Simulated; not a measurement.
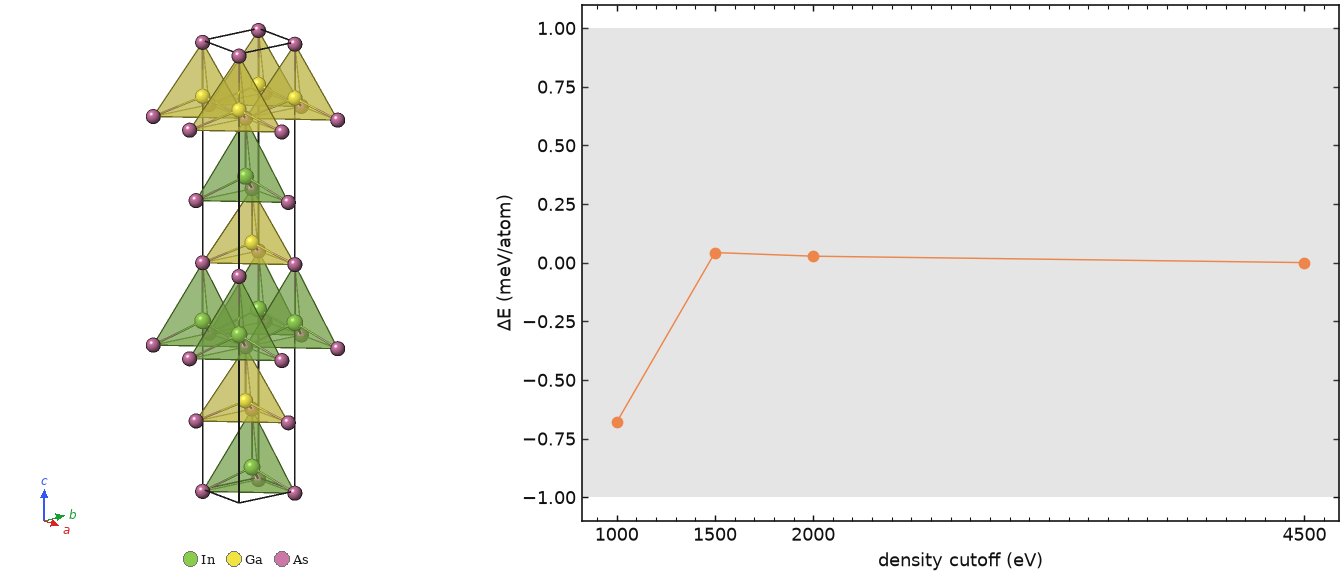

Beside the plot: the structure in its conventional cell.

One cell, run at 4 values of the density cutoff.
- system: InGaAs$_{2}$ (R3m, 4 atoms in the cell)
- method: DFT r2SCAN, scalar-relativistic, plane waves, PAW; cutoff 500 eV, 12×12×12 k-mesh, Gaussian smearing of 0.1 eV
ΔE is the free energy less its value at the largest setting, 4500 eV.
Dashed lines or grey bands mark the tolerance: 1 meV/atom.

Q: From which setting is the free energy converged to 1 meV/atom?

A: The free energy is within 1 meV/atom of the largest setting's value at every setting shown, 1000 eV included. The largest deviation is 0.7 meV/atom.

Timing: 4 timed runs behind this (r2SCAN single point) took 37 s to 2.3 min of wall time each, on one thread of AMD EPYC 9R45 (Zen 5) or virtual AMD Turin (Zen 5). Shared hosts; development build.
